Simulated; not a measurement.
Input

```
crystal:
  lattice:
    - [4.327645047, 0.0, 0.0]
    - [0.0, 3.9549292056, 0.0]
    - [0.0, 0.0, 4.1412871263]
  atoms:
    - { symbol: Zr, position: [0.0, 0.0, 0.0] }
    - { symbol: Pb, position: [0.5, 0.5, 0.5] }
    - { symbol: O, position: [0.5, 0.0, 0.0] }
    - { symbol: O, position: [0.0, 0.0, 0.5] }
    - { symbol: O, position: [0.0, 0.5, 0.0] }
basis:
  ecutwfc: 420
kpoints:
  mp_grid: { grid: [8, 8, 8] }
hamiltonian:
  xc: pbesol
scf:
  occupations: { method: gaussian, width: 0.05 }
output:
  forces: true
  stress: true
  eigenvalues: true
  write_density: true
  write_potential: true
  elf: true
  volumetric_format: npy
```

Run with:

```sh
dft run input.yaml --threads 1 --pin off --max-ram 2560MiB --backend cpu --events-out ev --progress --plain --runs-dir out
```

Below, planes, directions and counts refer to the conventional cell (a = 3.95 Å, b = 4.14 Å, c = 4.33 Å, α = 90.00°, β = 90.00°, γ = 90.00°).

Space group Pmmm; a structure from a database of computed crystals, not necessarily the ambient phase; changed on purpose from its base cell (strain +0.0450 x Voigt [1, -1, 0, 0, 0, 0], atoms carried along); computed pressure about 2 GPa in this cell.

All numbers below come from DFT PBEsol, scalar-relativistic, plane waves, PAW.

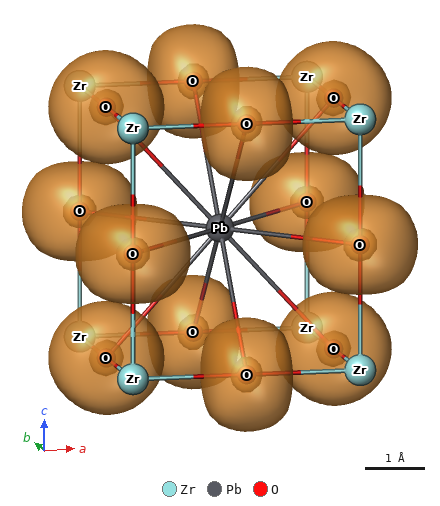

ZrPbO3. Isosurface of the electron localisation function at 0.6 (orange), seen slightly off an axis. Only the valence region is drawn (cores and ρ < 0.01 e/Å³ removed). Sticks mark near contacts.

Core electrons are frozen (PAW), and the valence fields are smoothed inside the atomic spheres.

**What do the ELF domains correspond to?**

The ELF exceeds this value in three regions wrapped around O (the valence shell of each), counted in one cell of 5 atoms. Regions shared between cells count once. Along the contacts the grid gives the following. Zr–O (1.98 Å): the ELF peaks at about 0.85 in the valence shell of O, 0.6 Å from its nucleus, and drops to about 0.25 between the two atoms (no localised pair shows between them). Pb–O (2.86 Å): the ELF is about 0.10 at the midpoint: no localised pair shows between them.

Time and hardware: the PBEsol single point behind this (5 atoms in its input) took 31 s of wall time on one thread of Intel Xeon at 2.5 GHz (Skylake/Cascade Lake), with a peak memory of 0.49 GiB. The host was shared with other jobs. The program was a development build.
